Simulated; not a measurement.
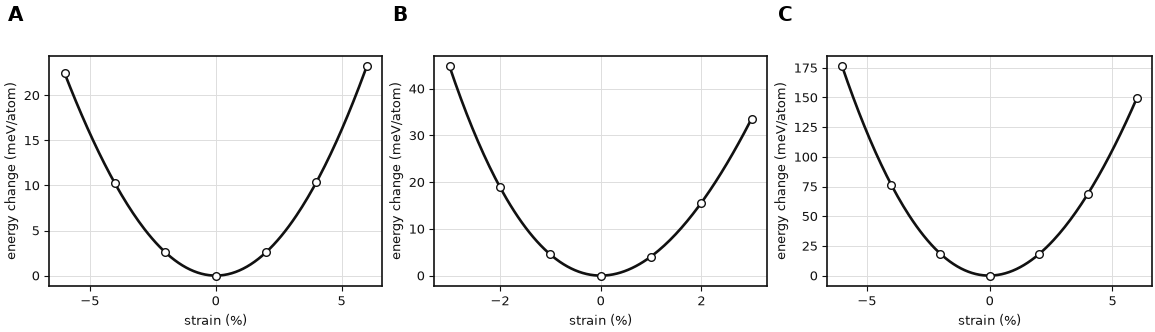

Each panel shows the energy change against strain for one of these solids: Ge, Fd-3m (No. 227), 22.8 Å³/atom, strain kind uniaxial c; HfN, P6_3/mmc (No. 194), 11.4 Å³/atom, strain kind biaxial ab; PtSe₂, P-3m1 (No. 164), 19.9 Å³/atom, strain kind isotropic.

Method: energy, stress and cell of a relaxed crystal along a series of strains, atoms and what the cell freedom names relaxed within the symmetry; stress is positive in compression; plane waves with PAW datasets, Γ-centred k mesh; energies extrapolated to zero smearing. Level: PBEsol, no spin polarisation.

Q: Match the panels to the solids.

A: A is Ge (energy change from 0.00 meV/atom to 23.19 meV/atom); B is PtSe₂ (energy change from 0.00 meV/atom to 44.74 meV/atom); C is HfN (energy change from 0 meV/atom to 176 meV/atom).

For Ge, limits of the calculation: a crossing between the sampled k points may be missed; the gap is small or closes, and spin-orbit coupling could change it.

For HfN, limits of the calculation: given cell holds a small stress on this mesh.

Wall times: PBEsol single point (3 runs, 3 to 4 atoms), 19 to 33 s each; PBEsol relaxation (6 runs, 3 atoms), 71 to 92 s each; PBEsol cell relaxation (12 runs, 4 atoms), 60 s to 3.1 min each. They ran on one thread of various Arm Neoverse and Intel Xeon processors. Each time covers all that its run computed. The hosts were shared, and the program was a development build.
